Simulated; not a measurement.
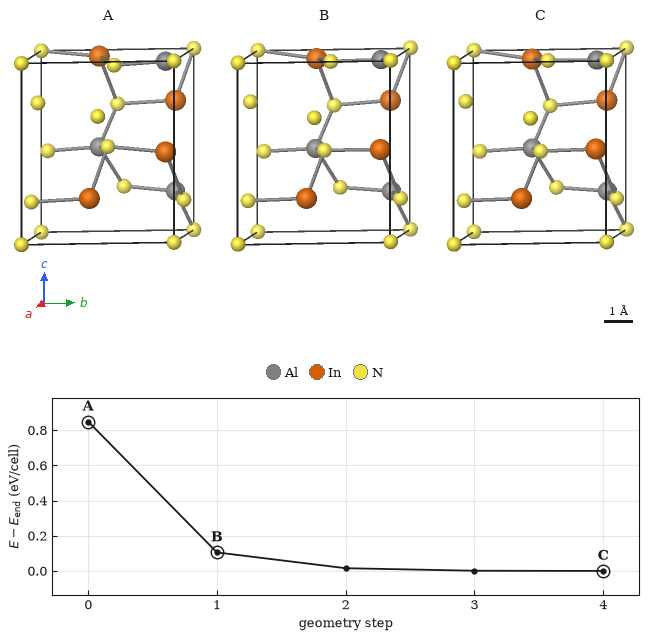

Frames of a relaxation of a defect cell of composition Al₃In₄N₈ (cell charge −3), marked on the history of the run. A ball-and-stick model of the cell of the calculation (origin shifted), seen from a free direction.

Case: Al vacancy, atoms relaxed.

Level of theory: DFT PBE, scalar-relativistic, plane waves, PAW.

The input:
```yaml
crystal:
  lattice:
    - [-2.3720495109, -2.3720495109, 4.6391072961]
    - [-2.3720495109, -2.3720495109, -4.6391072961]
    - [4.7440990218, -4.7440990218, 0.0]
  atoms:
    - { symbol: Al, position: [0.0, 0.5, 0.75] }
    - { symbol: Al, position: [0.5, 0.5, 0.5] }
    - { symbol: Al, position: [0.0, 0.0, 0.0] }
    - { symbol: In, position: [0.5, 1.0, 0.75] }
    - { symbol: In, position: [0.0, 0.5, 0.25] }
    - { symbol: In, position: [0.0, 1.0, 0.5] }
    - { symbol: In, position: [0.5, 0.5, 0.0] }
    - { symbol: "N", position: [0.8505260182, 0.1005260182, 0.2255260182] }
    - { symbol: "N", position: [0.3505260182, 0.6005260182, 0.7255260182] }
    - { symbol: "N", position: [0.8994739818, 0.1494739818, 0.7744739818] }
    - { symbol: "N", position: [0.3994739818, 0.6494739818, 0.2744739818] }
    - { symbol: "N", position: [0.3994739818, 0.1494739818, 0.4755260182] }
    - { symbol: "N", position: [0.8994739818, 0.6494739818, 0.9755260182] }
    - { symbol: "N", position: [0.8505260182, 0.6005260182, 0.5244739818] }
    - { symbol: "N", position: [0.3505260182, 0.1005260182, 0.0244739818] }
total_charge: -3
basis:
  ecutwfc: 420
kpoints:
  mp_grid: { grid: [4, 4, 4] }
hamiltonian:
  xc: pbe
scf:
  occupations: { method: gaussian, width: 0.05 }
output:
  forces: true
  stress: true
  eigenvalues: true
  write_density: true
  write_potential: true
  elf: true
  volumetric_format: npy
relax:
  adjacent_minimum: "off"
  f_tol: 0.02
  max_steps: 50
```

Launched with:
```bash
dft run input.yaml --threads 4 --pin off --max-ram 9216MiB --backend cpu --events-out ev --progress --plain --runs-dir out
```

> What happens along the run?

After 4 geometry steps the energy has fallen by 0.849 eV per cell of the calculation. Largest force component: 1.8 eV/Å at the start, 0.015 eV/Å at the end. The largest moves, 0.19 Å, are those of N12 and N15. N15 goes roughly along [−1 0 −2]. By element the largest moves are N 0.19 Å, In 0.13 Å, Al 0.06 Å. The cell doesn't change. Some distances before and after: In4–N12 2.182 → 2.073 Å, Al2–N12 1.914 → 1.815 Å, In6–N12 2.182 → 2.090 Å, In6–N8 2.182 → 2.100 Å. Among the angles between lasting bonds that change: N12–In4–N15 115.8° → 108.0°, In4–N15–In7 98.9° → 105.5°, Al3–N15–In4 108.0° → 114.4°. The run took 43 s on 4 threads of Arm Neoverse V2, on a shared host, peak memory 0.79 GiB. From step 0 to 1: N atoms move most (0.14 Å), energy −0.744 eV per cell of the calculation. From step 1 to 4: N atoms move most (0.06 Å), energy −0.105 eV per cell of the calculation.

```
step  E − E(0), meV/atom  largest force component, eV/Å
   0                0.00                         1.7536
   1              -49.59                         0.8815
   2              -55.57                         0.3890
   3              -56.53                         0.0671
   4              -56.61                         0.0152
```

Limits of the set-up: the periodic images lie only 5.7 Å apart, so the values are limited by the cell's size; the cell is charged, on a uniform background, and energies carry no finite-size correction.
